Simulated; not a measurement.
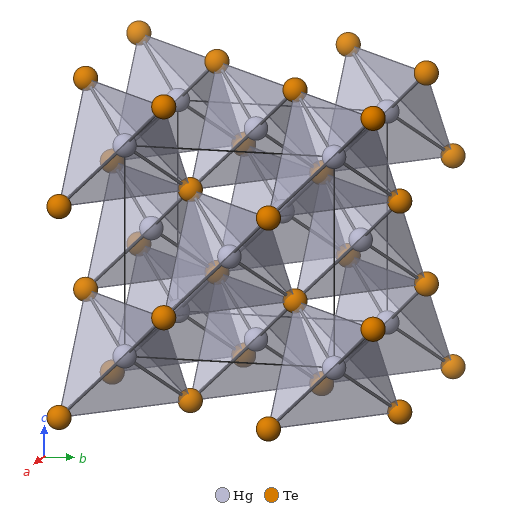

System: HgTe, space group F-43m (No. 216). The picture shows the conventional cell.

Structure:
```yaml
crystal:
  lattice:
    - [0.00000, 3.22350, 3.22350]
    - [3.22350, 0.00000, 3.22350]
    - [3.22350, 3.22350, 0.00000]
  atoms:
    - { symbol: Hg, position: [0.00000, 0.00000, 0.00000] }
    - { symbol: Te, position: [0.75000, 0.75000, 0.75000] }
```

Computed with an electronic-structure code: periodic Kohn-Sham DFT of a crystal at fixed atoms, scaled to the stated factor times the given cell; pressure positive in compression. Level: PBE, no spin-orbit coupling.

```
       setting             value
        method  all-electron PAW
    relativity            scalar
        k mesh          11×11×11
   occupations       Fermi–Dirac
smearing width           0.03 eV
       nucleus          Gaussian
```

V(given) is 33.50 Å³/atom.

Describe the result: the pressure against V/V(given). The V/V(given) takes the values 0.94, 0.95, 0.96, 0.98, 0.99, 1.00, 1.01, 1.02, 1.04, 1.05, 1.06.

The pressure falls from 7.936 GPa at V/V(given) 0.94 to 1.314 GPa at 1.06.

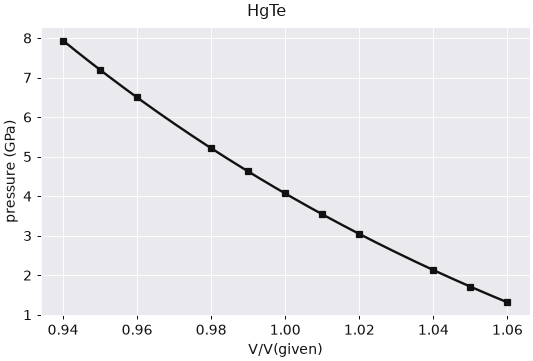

Keep in mind: no spin-orbit coupling on heavy atoms; the volumes run don't bracket the minimum of the energy, so any equilibrium value is extrapolated.

Run times: 11 timed runs behind this (inputs of 2 atoms) needed 8 to 17 s of wall time each (median 8.9 s), on one thread of Intel Xeon Platinum 8488C (Sapphire Rapids). Launch command: `dft run input.yaml --threads 1 --pin off --max-ram 3072MiB --backend cpu --events-out ev --progress --plain --runs-dir out`. The hosts were shared, so the times are rough. The program was a development build.
